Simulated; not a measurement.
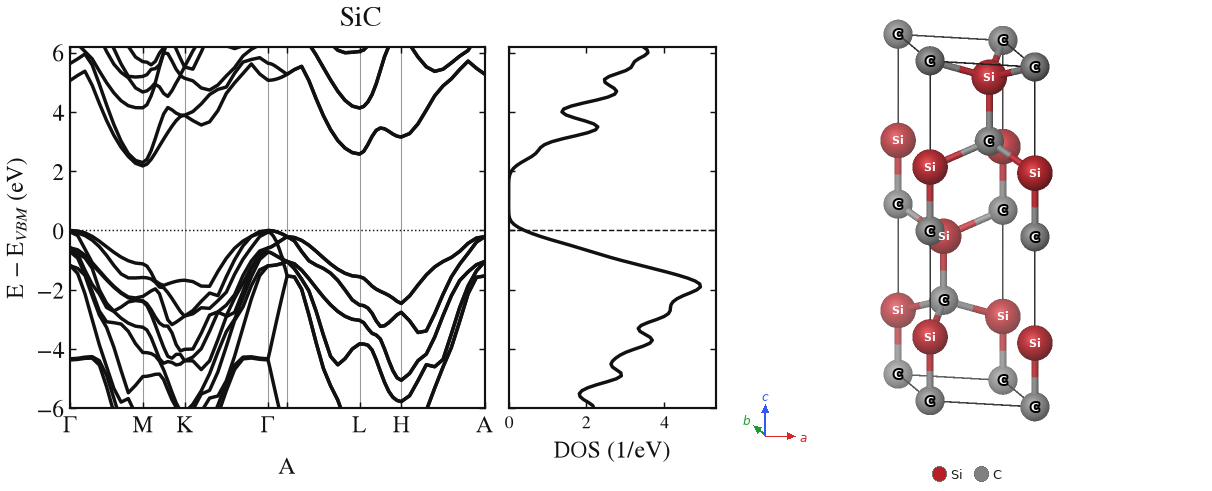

Band structure and density of states, beside the structure. Energies are counted from the top of the valence band. The path runs straight from each named point to the next. The DOS curve is built from the levels of the k mesh with Gaussians 0.55 eV wide, which also blur the band edges; ripples of that width can come from the mesh.

Input of the run:

```yaml
crystal:
  lattice:
    - [3.0756941497, 0.0, 0.0]
    - [-1.5378470748, 2.6636292679, 0.0]
    - [0.0, 0.0, 10.07064648]
  atoms:
    - { symbol: Si, position: [0.0, 0.0, 0.18789438] }
    - { symbol: Si, position: [0.0, 0.0, 0.68789438] }
    - { symbol: Si, position: [0.3333333333, 0.6666666667, 0.43784198] }
    - { symbol: Si, position: [0.6666666667, 0.3333333333, 0.93784198] }
    - { symbol: C, position: [0.0, 0.0, 0.00046005] }
    - { symbol: C, position: [0.0, 0.0, 0.50046005] }
    - { symbol: C, position: [0.3333333333, 0.6666666667, 0.24980259] }
    - { symbol: C, position: [0.6666666667, 0.3333333333, 0.74980259] }
kpoints:
  mp_grid: { grid: [10, 10, 3] }
  band_path:
    path:
      - [0.0, 0.0, 0.0]
      - [0.5, 0.0, 0.0]
      - [0.3333333333, 0.3333333333, 0.0]
      - [0.0, 0.0, 0.0]
      - [0.0, 0.0, 0.5]
      - [0.5, 0.0, 0.5]
      - [0.3333333333, 0.3333333333, 0.5]
      - [0.0, 0.0, 0.5]
    npoints: 10
scf:
  occupations: { method: fermi_dirac, width: 0.05 }
hamiltonian:
  xc: lda
  pseudopotentials: { kind: all_electron, lapw: { basis_error: 0.002 } }
output:
  forces: true
  stress: true
  eigenvalues: true
```

System: SiC, space group P6_3mc, 8 atoms in the cell.

LDA, all-electron LAPW, no spin polarisation, no spin-orbit coupling, 10×10×3 k mesh.

> Read off the fundamental gap and say whether it is direct.

The bands leave a gap. The gap along this path is 2.18 eV and indirect, from the valence-band top at Γ to the conduction-band bottom at M; the smallest direct gap is 3.30 eV, at M.

> What are the direct gaps at M, L and H?

The direct gaps are 3.30 eV at M, 4.14 eV at L and 5.61 eV at H.

> How many bands meet at the valence-band top?

Two bands meet at the valence-band top at Γ: it is doubly degenerate (spin aside). The next level lies only 0.05 eV lower.

> How much do the top valence band and the lowest conduction band disperse along the path?

The top valence band spans 2.5 eV and the lowest conduction band 3.5 eV.

LDA, GGA and most meta-GGA functionals understate gaps. The cell is at −4 GPa in this functional. The cell is a database's computed one.

Cost: the LDA band structure behind this (8 atoms in its input) needed 25 s (wall time) on 4 threads of Intel Xeon Platinum 8488C (Sapphire Rapids), with a peak memory of 0.55 GiB. Launch command: `dft run input.yaml --threads 4 --pin off --max-ram 12288MiB --backend cpu --events-out ev --progress --plain --runs-dir out`. The host was shared with other jobs. The program was a development build.
